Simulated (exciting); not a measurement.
**A series of single points on I**

System: I (1 atom in the cell).
Method: Kohn-Sham DFT of a periodic cell, PBEsol, all-electron LAPW+lo, shipped species files, no spin polarisation (exciting sodium).

The 7 runs differ only in the geometry, by an even scaling of the cell at fixed fractional positions. The structure derives from a Materials Project entry.

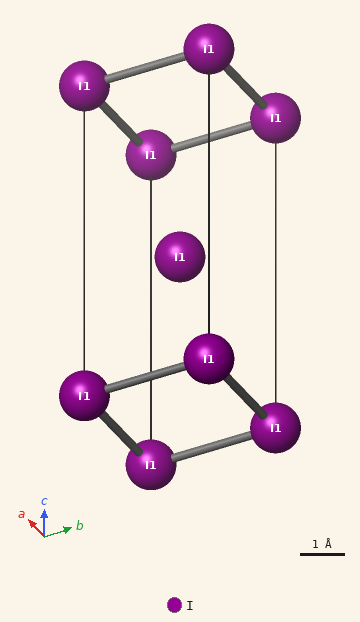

Figure 1. The structure of run 4 (ball-and-stick view of the cell 2 times as large as that of the calculation, set on its symmetry axes, seen at an oblique angle; atoms are numbered from 1 in the order of the input). An atom can appear more than once, as a periodic image.

## Input of run 4
```
<input>
  <title>I</title>
  <structure speciespath="./" tshift="false">
    <crystal scale="1">
      <basevect>-3.056548858633 3.056548858633 8.059319094113</basevect>
      <basevect>3.056548858633 -3.056548858633 8.059319094113</basevect>
      <basevect>3.056548858633 3.056548858633 -8.059319094113</basevect>
    </crystal>
    <species speciesfile="I.xml" rmt="2.3">
      <atom coord="0.000000000000 0.000000000000 0.000000000000"/>
    </species>
  </structure>
  <groundstate do="fromscratch" ngridk="11 11 11" rgkmax="9" gmaxvr="14" lmaxapw="10" lmaxmat="10" lmaxvr="8" xctype="GGA_PBE_SOL" stype="Fermi Dirac" swidth="0.00183747" nempty="8" ValenceRelativity="iora*" epsengy="1e-05" epspot="1e-05" maxscl="60" tforce="true" outputlevel="normal"/>
</input>
```

Command:
```bash
OMP_NUM_THREADS=1 exciting_smp
```

Run 3 has the same physical settings and fractional positions; its lattice vectors (Å) are:
```
  -1.606600    1.606600    4.236184
   1.606600   -1.606600    4.236184
   1.606600    1.606600   -4.236184
```

## Results, with one run withheld

| run | volume per atom (Å³) | free energy per atom, from the lowest run given (meV) |
| --- | --- | --- |
| 1 | 41.952 | 0.00 |
| 2 | 42.845 | 0.89 |
| 3 | 43.737 | ? |
| 4 | 44.630 | 11.32 |
| 5 | 45.522 | 20.23 |
| 6 | 46.415 | 30.82 |
| 7 | 47.308 | 43.06 |

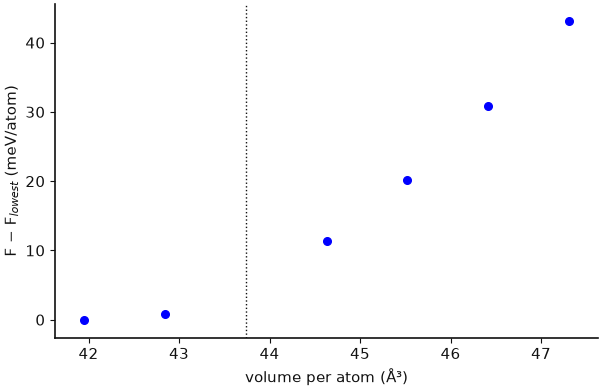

Figure 2. Free energy per atom of the runs given; the dotted line marks run 3.

Estimate the energy of run 3 from the others.

A cubic polynomial in V^(−2/3) (the Birch–Murnaghan form), fitted to the 6 runs given, misses them by at most 0.06 meV per atom. With x = V^(−2/3) − 0.07938 Å⁻², it reads F = 12.111 − 7527.2 x + 1.0955e+06 x² + 2.0277e+07 x³ (meV per atom). At run 3 it gives 4.80 meV per atom, and the run itself gives 5.10. The fit has its minimum at 42.171 Å³ per atom, where V d²F/dV² gives 29.6 GPa. Cell shape and fractional positions are held, so this is the stiffness under even scaling; the relaxed bulk modulus wasn't computed and can be far lower in a crystal of layers, chains or molecules like this one.

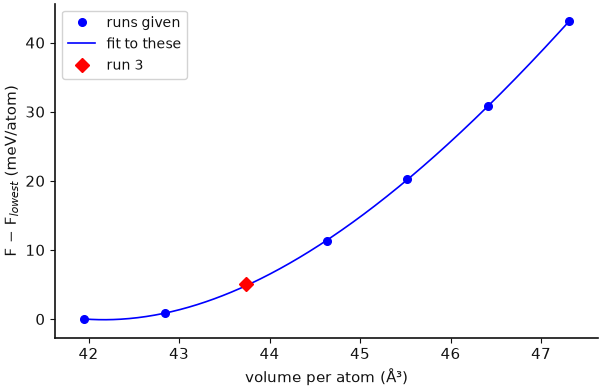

Figure 3. The fit and the withheld run.

## Some lines of the output (run 3)
```
[...]
 Absolute change in total energy   (target) :  0.168264E-03  ( 0.100000E-04)
 Total energy                               :     -7116.09950611
 Fermi energy                               :         0.09653287
 DOS at Fermi energy (states/Ha/cell)       :        21.88489863
 Absolute change in total energy   (target) :  0.138137E-03  ( 0.100000E-04)
 Total energy                               :     -7116.09950854
 Fermi energy                               :         0.09653288
 DOS at Fermi energy (states/Ha/cell)       :        21.88489198
 Absolute change in total energy   (target) :  0.242994E-05  ( 0.100000E-04)
 Total energy                               :     -7116.09950892
 DOS at Fermi energy (states/Ha/cell)       :        21.88489243
 Absolute change in total energy   (target) :  0.380278E-06  ( 0.100000E-04)
 Total energy                               :     -7116.09950959
 DOS at Fermi energy (states/Ha/cell)       :        21.88489335
```

Notes: The cell holds an odd number of electrons but the run has no spin polarisation.

Wall times: PBEsol single point, 2.4 min; PBEsol equation of state (6 runs), 2.1 to 3 min each. They ran on one thread of Arm Neoverse V1. The times give a sense of scale, and aren't a controlled comparison. The hosts were shared, so the times are rough.
